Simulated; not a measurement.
**A series of single points on BaWO$_{4}$**

System: BaWO$_{4}$ (C2/c, 12 atoms in the cell).
Method: Kohn-Sham DFT of a periodic cell, PBEsol, built-in PAW, no spin polarisation.

The 6 runs differ only in the geometry, by an even scaling of the cell at fixed fractional positions. The structure derives from a Materials Project entry.

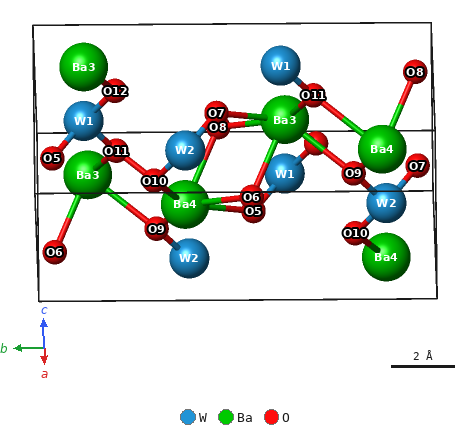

Figure 1. The structure of run 4 (ball-and-stick view of the cell 2 times as large as that of the calculation, set on its symmetry axes, seen at an oblique angle; atoms are numbered from 1 in the order of the input).

## Input of run 4
```yaml
crystal:
  lattice:
    - [4.0614990892, -6.365982, 0.0]
    - [4.0614990892, 6.365982, 0.0]
    - [-4.0080547132, 0.0, 4.0643706322]
  atoms:
    - { symbol: W, position: [0.621043, 0.378957, 0.75] }
    - { symbol: W, position: [0.378957, 0.621043, 0.25] }
    - { symbol: Ba, position: [0.126298, 0.873702, 0.75] }
    - { symbol: Ba, position: [0.873702, 0.126298, 0.25] }
    - { symbol: O, position: [0.317223, 0.231046, 0.383674] }
    - { symbol: O, position: [0.768954, 0.682777, 0.116326] }
    - { symbol: O, position: [0.682777, 0.768954, 0.616326] }
    - { symbol: O, position: [0.231046, 0.317223, 0.883674] }
    - { symbol: O, position: [0.164534, 0.567584, 0.341947] }
    - { symbol: O, position: [0.432416, 0.835466, 0.158053] }
    - { symbol: O, position: [0.835466, 0.432416, 0.658053] }
    - { symbol: O, position: [0.567584, 0.164534, 0.841947] }
hamiltonian:
  xc: pbesol
  pseudopotentials: { kind: paw }
kpoints:
  mp_grid: { grid: [5, 5, 7] }
scf:
  occupations: { method: fermi_dirac, width: 0.05 }
output:
  forces: true
  stress: true
  eigenvalues: true
```

Command:
```bash
dft run input.yaml --threads 4 --pin off --max-ram 11264MiB --backend cpu --events-out ev --progress --plain --runs-dir out
```

Lattice vectors (Å) and fractional positions of run 4:
```
   4.061499   -6.365982    0.000000
   4.061499    6.365982    0.000000
  -4.008055    0.000000    4.064371
W   0.621043  0.378957  0.750000
W   0.378957  0.621043  0.250000
Ba  0.126298  0.873702  0.750000
Ba  0.873702  0.126298  0.250000
O   0.317223  0.231046  0.383674
O   0.768954  0.682777  0.116326
O   0.682777  0.768954  0.616326
O   0.231046  0.317223  0.883674
O   0.164534  0.567584  0.341947
O   0.432416  0.835466  0.158053
O   0.835466  0.432416  0.658053
O   0.567584  0.164534  0.841947
```

Run 3 differs from it as follows:
```diff
-    - [4.0614990892, -6.365982, 0.0]
-    - [4.0614990892, 6.365982, 0.0]
-    - [-4.0080547132, 0.0, 4.0643706322]
+    - [4.0342398847, -6.3232560012, 0.0]
+    - [4.0342398847, 6.3232560012, 0.0]
+    - [-3.9811542066, 0.0, 4.037092155]
```

## Results, with one run withheld

| run | volume per atom (Å³) | free energy per atom, from the lowest run given (meV) | pressure (GPa) | gap on the mesh (eV) |
| --- | --- | --- | --- | --- |
| 1 | 16.463 | 0.00 | 0.03 | 4.61 |
| 2 | 16.814 | 3.28 | −2.98 | 4.52 |
| 3 | 17.164 | ? | ? | ? |
| 4 | 17.514 | 27.85 | −8.06 | 4.33 |
| 5 | 18.215 | 72.23 | −12.10 | 4.14 |
| 6 | 18.565 | 100.57 | −13.79 | 4.04 |

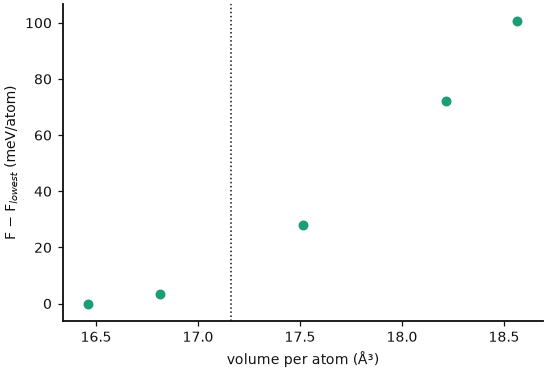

Figure 2. Free energy per atom of the runs given; the dotted line marks run 3.

Estimate the energy of run 3 from the others.

A cubic polynomial in V^(−2/3) (the Birch–Murnaghan form), fitted to the 5 runs given, misses them by at most 0.02 meV per atom. With x = V^(−2/3) − 0.14845 Å⁻², it reads F = 26.319 − 8663.5 x + 7.0728e+05 x² + 9.0319e+05 x³ (meV per atom). At run 3 it gives 12.80 meV per atom, and the run itself gives 12.78. The slope of the fit gives a pressure −dF/dV of −5.66 GPa there, and the run prints −5.66 GPa. The fit has its minimum at 16.466 Å³ per atom, where V d²F/dV² gives 149 GPa. Cell shape and fractional positions are held, so this is the stiffness under even scaling; the relaxed bulk modulus wasn't computed. The gap on the mesh goes, without turning, from 4.61 eV in run 1 to 4.04 eV in run 6; run 3 has 4.42 eV. These are gaps of this functional on this mesh, which can miss the band edges; they aren't the measured gap.

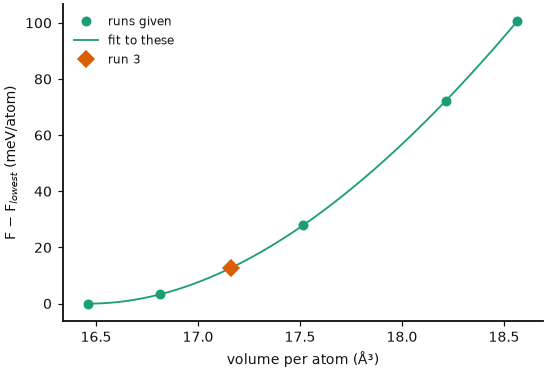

Figure 3. The fit and the withheld run.

## Output, shortened to warnings, some set-up lines, iterations and results (run 3)
```
Basis set: ecut = 420 eV, 4071 PW (Γ), exchange–correlation on 108×108×80 points (8 copies of the dense FFT grid, shifted against one another)
Symmetry: 4 space group operations
k-points: 54 of 175
Initial density: superposition of atomic densities (neutral atoms: chi_scale 0, normalization atom), corrected by the library's trained network
[...]
SCF iter   1: F=—  HF=-36736.895781 eV  |F-HF|=—  |Δ(HF+E_count)|=         —  Δρ=1.38e-2  dr2=3.54e-1  ethr=1.77e-3  ⟨swp⟩=8.1  Hψ=14706  notcnv=0  defer=26
SCF iter   2: F=—  HF=-36736.833436 eV  |F-HF|=—  |Δ(HF+E_count)|=   6.23e-2  Δρ=5.46e-3  dr2=7.36e-2  ethr=3.69e-4  ⟨swp⟩=2.6  Hψ=5933  notcnv=0  defer=431
SCF iter   3: F=—  HF=-36736.820141 eV  |F-HF|=—  |Δ(HF+E_count)|=   1.33e-2  Δρ=1.08e-3  dr2=3.39e-3  ethr=7.66e-5  ⟨swp⟩=2.0  Hψ=4321  notcnv=0  defer=323
SCF iter   4: F=—  HF=-36736.820026 eV  |F-HF|=—  |Δ(HF+E_count)|=   1.15e-4  Δρ=2.93e-4  dr2=1.73e-4  ethr=3.53e-6  ⟨swp⟩=2.0  Hψ=5400  notcnv=0  defer=323
SCF iter   5: F=—  HF=-36736.820140 eV  |F-HF|=—  |Δ(HF+E_count)|=   1.14e-4  Δρ=1.76e-4  dr2=7.86e-5  ethr=1.80e-7  ⟨swp⟩=2.0  Hψ=5252  notcnv=0  defer=323
SCF iter   6: F=—  HF=-36736.820122 eV  |F-HF|=—  |Δ(HF+E_count)|=   1.76e-5  Δρ=6.75e-5  dr2=1.25e-5  ethr=8.18e-8  ⟨swp⟩=2.0  Hψ=4104  notcnv=0  defer=323
SCF iter   7: F=—  HF=-36736.820124 eV  |F-HF|=—  |Δ(HF+E_count)|=   2.23e-6  Δρ=2.18e-5  dr2=1.09e-6  ethr=1.30e-8  ⟨swp⟩=2.0  Hψ=5182  notcnv=0  defer=323
SCF iter   8: F=-36736.820127 eV  HF=-36736.820126 eV  |F-HF|=1.20e-7  |Δ(HF+E_count)|=   2.02e-6  Δρ=4.06e-6  dr2=5.14e-8  ethr=1.04e-10  ⟨swp⟩=10.4  Hψ=16750  notcnv=0
SCF 1 converged in 8 iterations: F = -36736.820127 eV  dr2 = 5.14e-8
SCF converged after 8 iterations
Free energy (F): -36736.820127 eV
Harris-Foulkes:  -36736.820126 eV  (|F-HF|=1.20e-7)
Internal energy: -36736.820127 eV  (E = F + TS)
E sigma→0 (E₀):  -36736.820127 eV
Fermi energy:    7.892963 eV
--- Per-component energies (eV) ---
  E_band       = -756.980882
  E_kinetic    = 2615.058325
  E_local      = -6725.872121  (includes V_loc(G=0)·N_el)
  E_nonlocal   = 505.990600
  E_hartree    = 2471.371695
  E_xc         = -1439.779895
  E_vxc        = -1486.066963  (∫ρ·V_xc dr)
  E_paw        = -28368.012804  (= ΣΔE_a)
  E_vpaw       = -608.854247  (= ΣTr[D̂ρ^β])
  E_aug_tail   = 0.019310  (compensation charges beyond the density's cutoff)
  E_ewald      = -5796.623991
  E_core_change = 1.028754  (= ΣΔE_core)
  E_smearing   = -0.000000  (= −TS)
  E_closure    = -0.000000  (closes the sum)
  Σ components = -36736.820127   (vs F -36736.820127, Δ=0.00e0)
--- Forces (eV/Å), atoms counted from 1 ---
  atom   1  W      0.00000000    -0.01064922     0.00000000
  atom   2  W     -0.00000000     0.01064922     0.00000000
  atom   3  Ba     0.00000000     0.03389336    -0.00000000
  atom   4  Ba    -0.00000000    -0.03389336     0.00000000
  atom   5  O      0.06586363    -0.45849934     0.75433910
  atom   6  O     -0.06586363    -0.45849934    -0.75433910
  atom   7  O     -0.06586363     0.45849934    -0.75433910
  atom   8  O      0.06586363     0.45849934     0.75433910
  atom   9  O      0.67813868    -0.42243851    -0.10618737
  atom  10  O     -0.67813868    -0.42243851     0.10618737
  atom  11  O     -0.67813868     0.42243851     0.10618737
  atom  12  O      0.67813868     0.42243851    -0.10618737
  max |Σ_I F_I| component: 1.11e-16 eV/Å
--- Stress (GPa, compression-positive) ---
       -5.796537      -0.000000      -0.071789
       -0.000000      -5.103654       0.000000
       -0.071789       0.000000      -6.090711
  P = ⅓ Tr σ = -5.6636 GPa (-56.636 kbar)
```

Notes: Spin–orbit coupling is left out, which matters for W.

Cost: 6 timed runs behind this (PBEsol single point; inputs of 12 atoms) took 28 to 32 s of wall time each (median 31 s), on 4 threads of Intel Xeon at 2.5 GHz (Skylake/Cascade Lake). The hosts were shared, so the times are rough. The program was a development build.
